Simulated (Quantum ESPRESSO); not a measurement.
## Run report: SiC, phonon calculation (part 1 of 2)

The run: phonon calculation of SiC (F-43m, 2 atoms in the cell). Method and program: Kohn-Sham DFT of a periodic cell, rPW86PBE with rVV10, PseudoDojo 0.4.1 SR PBE standard, no spin polarisation (Quantum ESPRESSO 7.5).

The structure derives from an entry of the Crystallography Open Database.

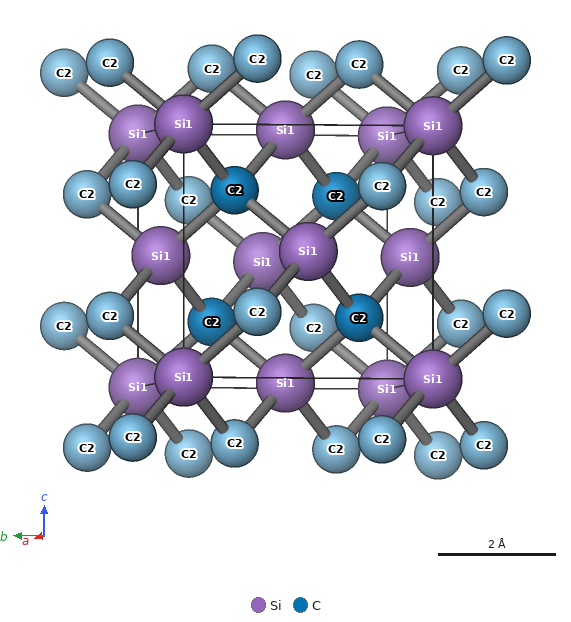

*The structure as given in the input (ball-and-stick view of the cell 4 times as large as that of the calculation, set on its symmetry axes, seen at an oblique angle; neighbours outside the cell are drawn fainter; atoms are numbered from 1 in the order of the input).*

Near neighbours in the crystal (not all of them lie inside the picture): Si has 4 C at 1.89 Å; C has 4 Si at 1.89 Å.

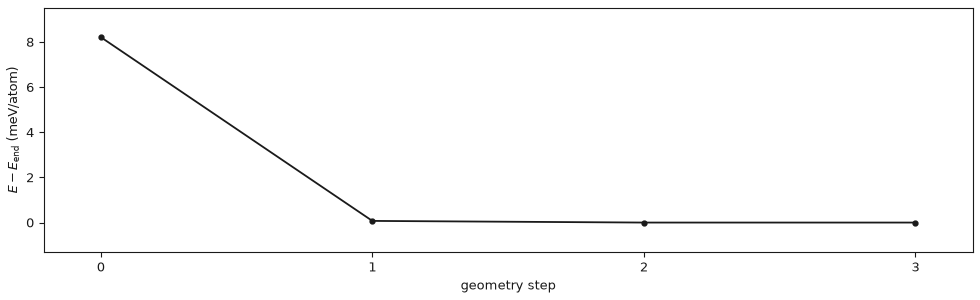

*Progress of the relaxation, step by step (steps are counted from 0).*

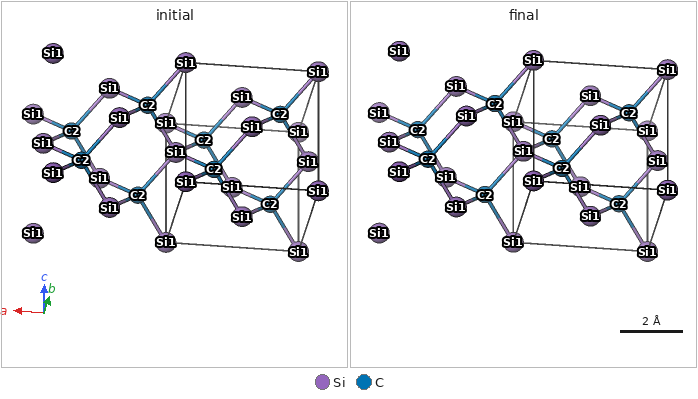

*Before (left) and after (right) the relaxation, at one scale (ball-and-stick view of the cell 4 times as large as that of the calculation, set on its symmetry axes, repeated 2 × 1 × 1, seen at an oblique angle).*

Over 3 geometry steps the energy falls by 8.2 meV per atom. All forces vanish by symmetry, so only the cell relaxes. No atom moves by more than 0.005 Å relative to the cell. The volume changes by +3.5 %, with a = b = c 4.358 → 4.408 Å (+1.2 %). Among the contacts that change: Si1–C2 1.887 → 1.909 Å. The space group stays F-43m (No. 216). (Atoms are counted from 1 in the order of the input.)

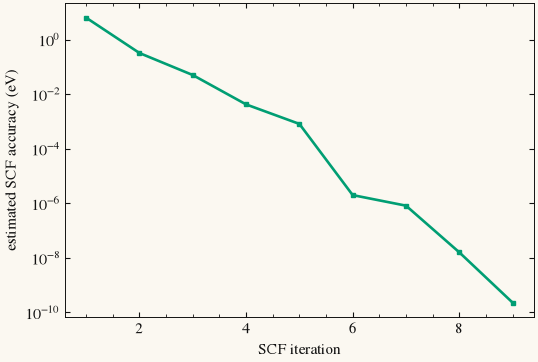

*Convergence of the self-consistent field: estimated SCF accuracy against the iteration.*

The field takes 9 iterations in all.

These pictures come from the run below.

## Input file
```
&CONTROL
  calculation = 'scf'
  prefix = 'pwscf'
  outdir = './tmp'
  pseudo_dir = './pseudo'
  tprnfor = .true.
  tstress = .true.
  disk_io = 'low'
/
&SYSTEM
  ibrav = 0
  nat = 2
  ntyp = 2
  ecutwfc = 82
  nbnd = 9
  input_dft = 'rvv10'
  occupations = 'smearing'
  smearing = 'fd'
  degauss = 0.00367493
/
&ELECTRONS
  conv_thr = 4d-10
  electron_maxstep = 120
  mixing_beta = 0.5
/
ATOMIC_SPECIES
Si    28.0850 Si.upf
C     12.0110 C.upf
CELL_PARAMETERS angstrom
   0.0000000000    2.1790000000    2.1790000000
   2.1790000000    0.0000000000    2.1790000000
   2.1790000000    2.1790000000    0.0000000000
ATOMIC_POSITIONS crystal
Si     0.0000000000    0.0000000000    0.0000000000
C      0.7500000000    0.7500000000    0.7500000000
K_POINTS automatic
6 6 6 1 1 1
```

## File relax.in
```
&CONTROL
  calculation = 'vc-relax'
  prefix = 'pwscf'
  outdir = './tmp'
  pseudo_dir = './pseudo'
  tprnfor = .true.
  tstress = .true.
  disk_io = 'low'
  nstep = 40
  forc_conv_thr = 0.0001
  etot_conv_thr = 1d-06
/
&SYSTEM
  ibrav = 0
  nat = 2
  ntyp = 2
  ecutwfc = 82
  nbnd = 9
  input_dft = 'rvv10'
  occupations = 'smearing'
  smearing = 'fd'
  degauss = 0.00367493
/
&ELECTRONS
  conv_thr = 4d-10
  electron_maxstep = 120
  mixing_beta = 0.5
/
&IONS
  ion_dynamics = 'bfgs'
/
&CELL
  cell_dynamics = 'bfgs'
  press = 0
  press_conv_thr = 0.2
/
ATOMIC_SPECIES
Si    28.0850 Si.upf
C     12.0110 C.upf
CELL_PARAMETERS angstrom
   0.0000000000    2.1790000000    2.1790000000
   2.1790000000    0.0000000000    2.1790000000
   2.1790000000    2.1790000000    0.0000000000
ATOMIC_POSITIONS crystal
Si     0.0000000000    0.0000000000    0.0000000000
C      0.7500000000    0.7500000000    0.7500000000
K_POINTS automatic
6 6 6 1 1 1
```

## File scf2.in
```
&CONTROL
  calculation = 'scf'
  prefix = 'pwscf'
  outdir = './tmp'
  pseudo_dir = './pseudo'
  tprnfor = .true.
  tstress = .true.
  disk_io = 'low'
/
&SYSTEM
  ibrav = 0
  nat = 2
  ntyp = 2
  ecutwfc = 82
  nbnd = 9
  input_dft = 'rvv10'
  occupations = 'fixed'
/
&ELECTRONS
  conv_thr = 1d-13
  electron_maxstep = 120
  mixing_beta = 0.5
  startingpot = 'file'
  startingwfc = 'file'
/
ATOMIC_SPECIES
Si    28.0850 Si.upf
C     12.0110 C.upf
CELL_PARAMETERS angstrom
   0.0000000000    2.2041918849    2.2041918849
   2.2041918849    0.0000000000    2.2041918849
   2.2041918849    2.2041918849    0.0000000000
ATOMIC_POSITIONS crystal
Si     0.0000000000    0.0000000000    0.0000000000
C      0.7500000000    0.7500000000    0.7500000000
K_POINTS automatic
6 6 6 1 1 1
```

## File ph.in
```
phonons of SiC
&INPUTPH
  prefix = 'pwscf'
  outdir = './tmp'
  tr2_ph = 1d-16
  fildyn = 'dyn'
  niter_ph = 60
  alpha_mix(1) = 0.7
  epsil = .true.
/
0.0000000000 0.0000000000 0.0000000000
```

## File dynmat.in
```
&INPUT
  fildyn = 'dyn'
  asr = 'crystal'
  lperm = .true.
  filout = 'dynmat.disp'
  fileig = 'dynmat.eig'
/
```

## File dynmat_lo.in
```
&INPUT
  fildyn = 'dyn'
  asr = 'crystal'
  filout = 'dynmat_lo.disp'
  fileig = 'dynmat_lo.eig'
  q(1) = 0
  q(2) = 0
  q(3) = 1
/
```

## File dyn
```
Dynamical matrix file
phonons of SiC                                                             
  2    2   0   5.8906506   0.0000000   0.0000000   0.0000000   0.0000000   0.0000000
Basis vectors
      0.000000000    0.707106781    0.707106781
      0.707106781    0.000000000    0.707106781
      0.707106781    0.707106781    0.000000000
           1  'Si     '    25597.911567706618     
           2  'C      '    10947.356803978071     
    1    1      0.0000000000      0.0000000000      0.0000000000
    2    2      1.0606601718      1.0606601718      1.0606601718

     Dynamical  Matrix in cartesian axes

     q = (    0.000000000   0.000000000   0.000000000 ) 

    1    1
  0.36968963   0.00000000    -0.00000000   0.00000000     0.00000000   0.00000000
 -0.00000000   0.00000000     0.36968963   0.00000000     0.00000000   0.00000000
 -0.00000000   0.00000000     0.00000000   0.00000000     0.36968963   0.00000000
    1    2
 -0.36973755   0.00000000     0.00000000   0.00000000     0.00000000   0.00000000
  0.00000000   0.00000000    -0.36973755   0.00000000    -0.00000000   0.00000000
 -0.00000000   0.00000000    -0.00000000   0.00000000    -0.36973755   0.00000000
    2    1
 -0.36973755   0.00000000    -0.00000000   0.00000000     0.00000000   0.00000000
  0.00000000   0.00000000    -0.36973755   0.00000000    -0.00000000   0.00000000
  0.00000000   0.00000000     0.00000000   0.00000000    -0.36973755   0.00000000
    2    2
  0.36942634   0.00000000     0.00000000   0.00000000    -0.00000000   0.00000000
 -0.00000000   0.00000000     0.36942634   0.00000000     0.00000000   0.00000000
  0.00000000   0.00000000     0.00000000   0.00000000     0.36942634   0.00000000

     Dielectric Tensor:

          6.878144972756          0.000000000000          0.000000000000
         -0.000000000000          6.878144972756          0.000000000000
          0.000000000000          0.000000000000          6.878144972756

     Effective Charges E-U: Z_{alpha}{s,beta}

     atom #    1
          2.670242210997         -0.000000000000         -0.000000000000
          0.000000000000          2.670242210997         -0.000000000000
         -0.000000000000          0.000000000000          2.670242210997
     atom #    2
         -2.671189590200          0.000000000000          0.000000000000
          0.000000000000         -2.671189590200         -0.000000000000
          0.000000000000         -0.000000000000         -2.671189590200

     Diagonalizing the dynamical matrix

     q = (    0.000000000   0.000000000   0.000000000 ) 

 **************************************************************************
     freq (    1) =      -0.326169 [THz] =     -10.879837 [cm-1]
 ( -0.137398  0.000000  0.385098  0.000000 -0.576668  0.000000 ) 
 ( -0.137474  0.000000  0.385310  0.000000 -0.576986  0.000000 ) 
     freq (    2) =      -0.326169 [THz] =     -10.879837 [cm-1]
 (  0.392098  0.000000  0.528020  0.000000  0.259189  0.000000 ) 
 (  0.392314  0.000000  0.528311  0.000000  0.259331  0.000000 ) 
     freq (    3) =      -0.326169 [THz] =     -10.879837 [cm-1]
 ( -0.571931  0.000000  0.269480  0.000000  0.316227 -0.000000 ) 
 ( -0.572247  0.000000  0.269628  0.000000  0.316401 -0.000000 ) 
     freq (    4) =      22.839589 [THz] =     761.846686 [cm-1]
 (  0.170169  0.000000  0.354690 -0.000000  0.000000 -0.000000 ) 
 ( -0.397683  0.000000 -0.828906  0.000000 -0.000000  0.000000 ) 
     freq (    5) =      22.839589 [THz] =     761.846686 [cm-1]
 ( -0.000000  0.000000 -0.000000  0.000000 -0.393399  0.000000 ) 
 ( -0.000000  0.000000 -0.000000  0.000000  0.919368  0.000000 ) 
     freq (    6) =      22.839589 [THz] =     761.846686 [cm-1]
 (  0.354690  0.000000 -0.170169  0.000000 -0.000000  0.000000 ) 
 ( -0.828906  0.000000  0.397683  0.000000  0.000000  0.000000 ) 
 **************************************************************************
```

Launched with:
```bash
OMP_NUM_THREADS=1 pw.x -in pw.in > pw.out
OMP_NUM_THREADS=1 pw.x -in relax.in > relax.out
OMP_NUM_THREADS=1 pw.x -in scf2.in > scf2.out
OMP_NUM_THREADS=1 ph.x -in ph.in > ph.out
OMP_NUM_THREADS=1 dynmat.x -in dynmat.in > dynmat.out
OMP_NUM_THREADS=1 dynmat.x -in dynmat_lo.in > dynmat_lo.out
```

## Log
```
This program is part of the open-source Quantum ESPRESSO suite
     for quantum simulation of materials; please cite
         "P. Giannozzi et al., J. Phys.:Condens. Matter 21 395502 (2009);
         "P. Giannozzi et al., J. Phys.:Condens. Matter 29 465901 (2017);
         "P. Giannozzi et al., J. Chem. Phys. 152 154105 (2020);
          URL
     in publications or presentations arising from this work. More details at

     IMPORTANT: XC functional enforced from input :
     Exchange-correlation= RVV10
                           (   1   4  13   4  26   0   0)
     Any further DFT definition will be discarded
     Please, verify this is what you really want

     Message from routine setup:
     using ibrav=0 with symmetry is DISCOURAGED, use correct ibrav instead

     G-vector sticks info
     --------------------
     sticks:   dense  smooth     PW     G-vecs:    dense   smooth      PW
     Sum         769     769    241                14067    14067    2421

     Using Slab Decomposition

     bravais-lattice index     =            0
     lattice parameter (alat)  =       5.8233  a.u.
     unit-cell volume          =     139.6363 (a.u.)^3
     number of atoms/cell      =            2
     number of atomic types    =            2
     number of electrons       =         8.00
     number of Kohn-Sham states=            9
     kinetic-energy cutoff     =      82.0000  Ry
     charge density cutoff     =     328.0000  Ry
     scf convergence threshold =      4.0E-10
     mixing beta               =       0.5000
     number of iterations used =            8  plain     mixing
     Exchange-correlation= RVV10
                           (   1   4  13   4  26   0   0)

     celldm(1)=   5.823326  celldm(2)=   0.000000  celldm(3)=   0.000000
     celldm(4)=   0.000000  celldm(5)=   0.000000  celldm(6)=   0.000000

     crystal axes: (cart. coord. in units of alat)
               a(1) = (   0.000000   0.707107   0.707107 )
               a(2) = (   0.707107   0.000000   0.707107 )
               a(3) = (   0.707107   0.707107   0.000000 )

     reciprocal axes: (cart. coord. in units 2 pi/alat)
               b(1) = ( -0.707107  0.707107  0.707107 )
               b(2) = (  0.707107 -0.707107  0.707107 )
               b(3) = (  0.707107  0.707107 -0.707107 )

     PseudoPot. # 1 for Si read from file:
     Si.upf
     Pseudo is Norm-conserving + core correction, Zval =  4.0
     Generated using ONCVPSP code by D. R. Hamann
     Using radial grid of 1510 points,  6 beta functions with:
                l(1) =   0
                l(2) =   0
                l(3) =   1
                l(4) =   1
                l(5) =   2
                l(6) =   2

     PseudoPot. # 2 for C  read from file:
     C.upf
     Pseudo is Norm-conserving + core correction, Zval =  4.0
     Generated using ONCVPSP code by D. R. Hamann
     Using radial grid of 1248 points,  4 beta functions with:
                l(1) =   0
                l(2) =   0
                l(3) =   1
                l(4) =   1

     atomic species   valence    mass     pseudopotential
     Si                4.00    28.08500     Si( 1.00)
     C                 4.00    12.01100     C ( 1.00)

     24 Sym. Ops. (no inversion) found

   Cartesian axes

     site n.     atom                  positions (alat units)
         1        Si     tau(   1) = (   0.0000000   0.0000000   0.0000000  )
         2        C      tau(   2) = (   1.0606602   1.0606602   1.0606602  )
```

The Quantum ESPRESSO run behind this took 3.7 min on one thread of Intel Xeon Platinum 8488C (Sapphire Rapids). The host was shared with other jobs.
